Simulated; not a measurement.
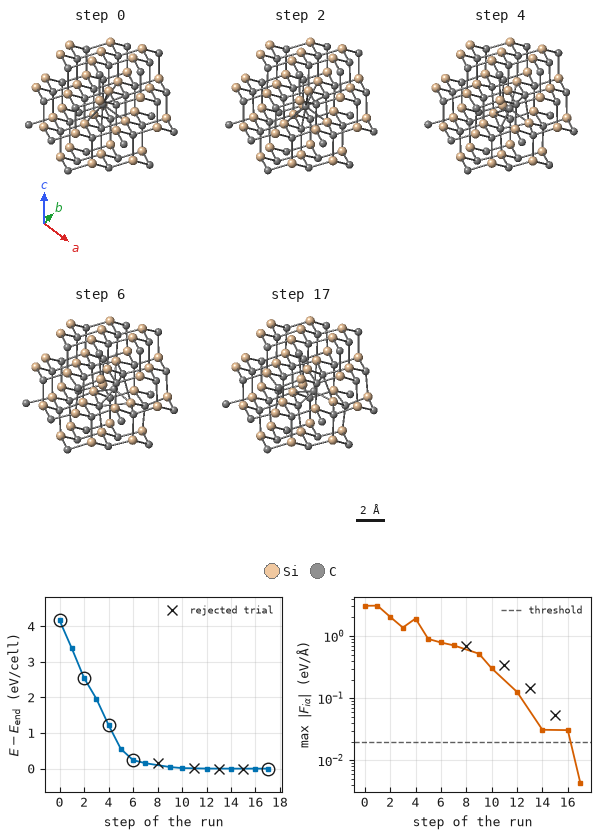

Frames of a relaxation of a defect cell of composition Si$_{16}$C$_{17}$, marked on the history of the run. Style: ball-and-stick. Shown: the atoms within 5.8 Å of the atom that moves most (axes of the conventional cell (2 times the calculation's cell) (origin shifted)), slightly off an axis. Lengths and directions refer to the drawn axes.

Case: C interstitial, charge +0, atoms relaxed.

Theory: DFT PBE, scalar-relativistic, plane waves, PAW. Settings: plane-wave cutoff 420 eV; k-point mesh 2 × 2 × 2; occupations gaussian; smearing width 0.02 eV; mesh shifted by (0.5, 0.5, 0.5); no spin polarisation; atoms relaxed in a fixed cell; force threshold 0.02 eV/Å; at most 60 steps.

**What happens along the run?**

A C atom moves most: 1.08 Å roughly along [3 1 0]. Largest moves by element: C 1.08 Å, Si 0.57 Å. The cell doesn't change. Near-neighbour distances that change, for instance: C–C 2.007 → 3.127 Å, C–Si 2.336 → 3.405 Å, C–Si 2.241 → 2.960 Å, C–Si 1.896 → 2.611 Å. Near contacts open: C–Si (1.90 → 2.61 Å). Among the angles between lasting bonds that change: Si–C–C 176.7° → 123.6°, Si–C–Si 95.2° → 145.6°, Si–C–C 58.9° → 106.8°. Over 13 accepted moves (17 points after the start) the energy falls by 4.165 eV per cell of the calculation. The largest force component goes from 3.1 to 0.0043 eV/Å. The line search rejected the trial steps at points 8, 11, 13, 15 of the run, counted from 0. Cost: 67 s on 4 threads of Intel(R) Xeon(R) CPU @ 2.60GHz (Ice Lake) (shared host), peak memory 0.97 GiB. From step 0 to 2: a C atom moves most (0.28 Å), energy −1.619 eV per cell of the calculation. From step 2 to 4: a C atom moves most (0.39 Å), energy −1.321 eV per cell of the calculation. From step 4 to 6: a C atom moves most (0.39 Å), energy −0.987 eV per cell of the calculation. From step 6 to 17: a Si atom moves most (0.21 Å), energy −0.239 eV per cell of the calculation.

Limits of the set-up: the periodic images lie only 7.6 Å apart, so the values are limited by the cell's size.
